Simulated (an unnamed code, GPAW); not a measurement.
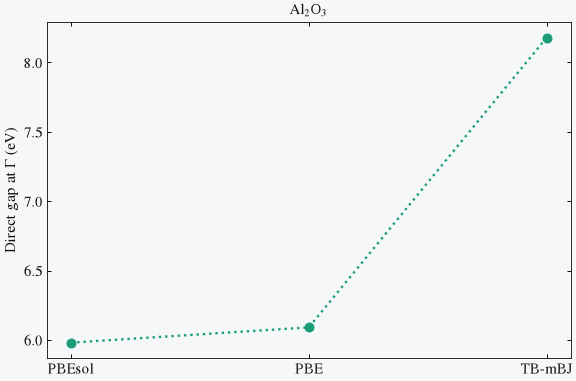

Direct gap at Γ, by several methods on one cell of Al₂O₃, space group R-3 (No. 148), 10 atoms in the primitive cell; a = 4.798 Å, c = 13.388 Å (hexagonal axes). All runs are without spin-orbit coupling and carry no moments. The cell is at 8 GPa in PBE.

| method | program | Γ (eV) |
| --- | --- | --- |
| PBEsol | unnamed code | 5.98 |
| PBE | unnamed code | 6.09 |
| TB-mBJ | GPAW | 8.18 |

### What does r2SCAN give? It was run as: r2SCAN, unnamed-code PAW, 7×7×7 k mesh, 500 eV cutoff, Fermi-Dirac smearing of 0.05 eV (unnamed code).

A meta-GGA of this kind opens the gap over the LDA and GGA values shown, the highest of which is 6.09 eV (PBE) at Γ. r2SCAN gives 6.95 eV at Γ, which is +0.86 eV from PBE at Γ.

### How do the methods rank at Γ?

From low to high: PBEsol 5.98, PBE 6.09, r2SCAN 6.95, TB-mBJ 8.18 eV.

Settings. PBEsol: unnamed-code PAW, 7×7×7 k mesh, 420 eV cutoff, Fermi-Dirac smearing of 0.05 eV (unnamed code). PBE: unnamed-code PAW, 7×7×7 k mesh, 420 eV cutoff, Fermi-Dirac smearing of 0.05 eV (unnamed code). TB-mBJ: GPAW PAW data sets for LDA (gpaw-data 1.2.1), 6×6×6 k mesh, 800 eV cutoff, Fermi-Dirac smearing of 0.05 eV (GPAW 26.7.0).

These are four of the 12 methods that were run on this cell. The runs come from different programs and meshes, which adds differences of its own. The usual form of Al2O3 is corundum. PBEsol, r2SCAN and TB-mBJ: the PAW data sets were made with another functional. LDA, GGA and most meta-GGA functionals understate gaps. TB-mBJ: this is a model potential built to give gaps, with no total energy.

Wall-clock times with 10 atoms in the input: PBE single point in the unnamed code, 3.4 s on 4 threads; PBEsol band structure in the unnamed code, 7.4 s on 4 threads; r2SCAN band structure in the unnamed code, 15 s on 4 threads. They ran on various Arm Neoverse and Intel Xeon processors. This isn't a like-for-like benchmark. The hosts were shared with other jobs. The unnamed code was a development build.
